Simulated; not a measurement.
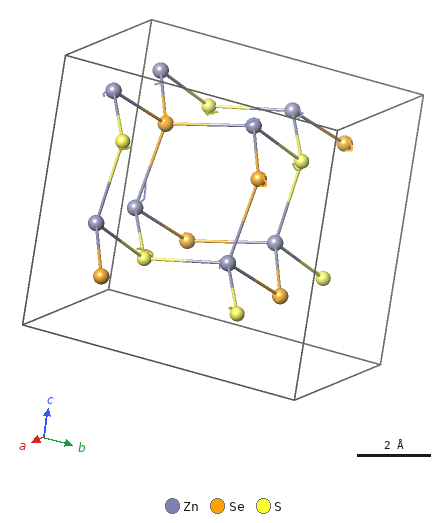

Molecular dynamics of a 16-atom cell of Zn2SeS (set up in P-4m2), 108 fs long. Lines trace each atom's path, in the colour of its element; spheres stand at the starting positions. Seen slightly off an axis in the simulation cell.

Method: DFT PBE, scalar-relativistic, plane waves, PAW. Run with plane-wave cutoff 420 eV; k-point mesh 2 × 2 × 2; Fermi-Dirac smearing 0.224 eV; volume 1.1 times that of the reference cell; Langevin thermostat (NVT); set temperature 2600 K; time step 3 fs; friction 0.02 per fs.

Input
```yaml
crystal:
  lattice:
    - [4.0354792976, -4.0354792976, -5.7003696543]
    - [4.0354792976, 4.0354792976, 5.7003696543]
    - [-4.0354792976, -4.0354792976, 5.7003696543]
  atoms:
    - { symbol: Zn, position: [0.75, 0.631531815, 0.881531815] }
    - { symbol: Zn, position: [0.25, 0.631531815, 0.381531815] }
    - { symbol: Zn, position: [0.25, 0.131531815, 0.881531815] }
    - { symbol: Zn, position: [0.75, 0.131531815, 0.381531815] }
    - { symbol: Zn, position: [0.25, 0.118468185, 0.368468185] }
    - { symbol: Zn, position: [0.75, 0.118468185, 0.868468185] }
    - { symbol: Zn, position: [0.75, 0.618468185, 0.368468185] }
    - { symbol: Zn, position: [0.25, 0.618468185, 0.868468185] }
    - { symbol: Se, position: [0.5, 0.25, 0.75] }
    - { symbol: Se, position: [0.0, 0.25, 0.25] }
    - { symbol: Se, position: [0.0, 0.75, 0.75] }
    - { symbol: Se, position: [0.5, 0.75, 0.25] }
    - { symbol: S, position: [0.5, 0.25, 0.25] }
    - { symbol: S, position: [0.0, 0.25, 0.75] }
    - { symbol: S, position: [0.0, 0.75, 0.25] }
    - { symbol: S, position: [0.5, 0.75, 0.75] }
basis:
  ecutwfc: 420
kpoints:
  mp_grid: { grid: [2, 2, 2], shift: [0.5, 0.5, 0.5] }
hamiltonian:
  xc: pbe
scf:
  occupations: { method: fermi_dirac, width: 0.2241 }
  lower_state_search: "off"
  convergence: { dr2_threshold: 1.0e-07 }
output:
  forces: true
  stress: true
md:
  timestep: 3.0
  n_steps: 36
  ensemble: nvt_langevin
  temperature: 2600.0
  initial_velocities: maxwell_boltzmann
  seed: 16590
  friction: 0.02
```

Command:
```bash
dft run input.yaml --threads 4 --pin off --max-ram 5120MiB --backend cpu --events-out ev --progress --plain --runs-dir out
```

Q: Describe the motion.

A: In the second half of the run the atoms are, in the root-mean-square, this far from where they began (common drift taken out): Zn 0.40 Å, S 0.34 Å, Se 0.29 Å. The run lasts only 108 fs, too short to tell vibration from diffusion.

Cost: 2.2 min on 4 threads of Intel(R) Xeon(R) 6975P-C (Granite Rapids), on a shared host, peak memory 1.2 GiB.
